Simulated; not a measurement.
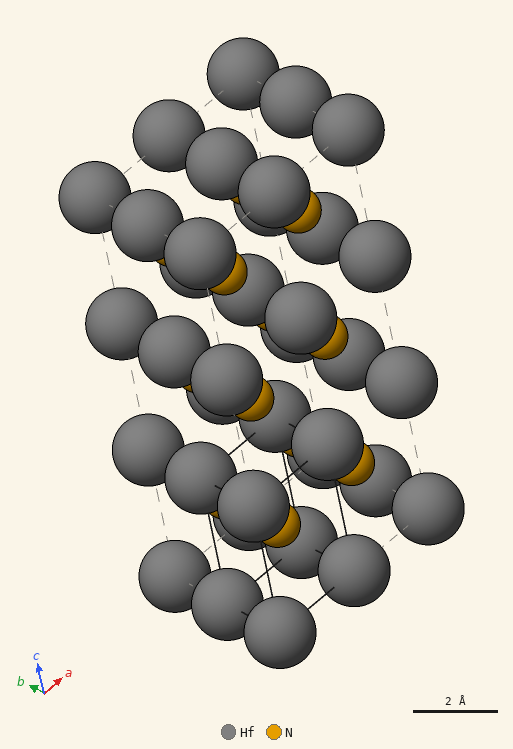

View slightly off an axis, drawn as a spheres-only model. Shown are 2×2×3 repeats of the simulation cell, one of them outlined in solid lines.

The input file of the run:
```yaml
crystal:
  lattice:
    - [0.0, 2.2796691219, 2.2796691219]
    - [2.2626988803, 0.0169702416, 2.2626988803]
    - [2.2626988803, 2.2626988803, 0.0169702416]
  atoms:
    - { symbol: Hf, position: [0.0, 0.0, 0.0] }
    - { symbol: "N", position: [0.5, 0.5, 0.5] }
basis:
  ecutwfc: 500
kpoints:
  mp_grid: { grid: [22, 22, 22] }
hamiltonian:
  xc: r2scan
scf:
  occupations: { method: gaussian, width: 0.15 }
output:
  forces: true
  stress: true
  eigenvalues: true
```
Run as:
```sh
dft run input.yaml --threads 1 --pin off --max-ram 2560MiB --backend cpu --events-out ev --progress --plain --runs-dir out
```

Electronic-structure method: DFT r2SCAN, scalar-relativistic, plane waves, PAW. Parameters: a cutoff energy of 500 eV, a 22×22×22 mesh of k-points, Gaussian smearing of 0.15 eV, no spin polarisation.

What is the electronic character?

No gap: in this calculation bands cross the Fermi level.

What is the computed pressure?

The computed pressure is 0.0 GPa, close to zero. The stress isn't hydrostatic: its largest component is 1.9 GPa in size.

The model was built from a structure as deposited in the Crystallography Open Database. The cell was then strained or its atoms displaced on purpose. A calculation with the program used it as input.

Time and hardware: the r2SCAN single point behind this (2 atoms in its input) took 79 s of wall time on one thread of Arm Neoverse V1, with a peak memory of 0.99 GiB. The host was shared, and the program was a development build.
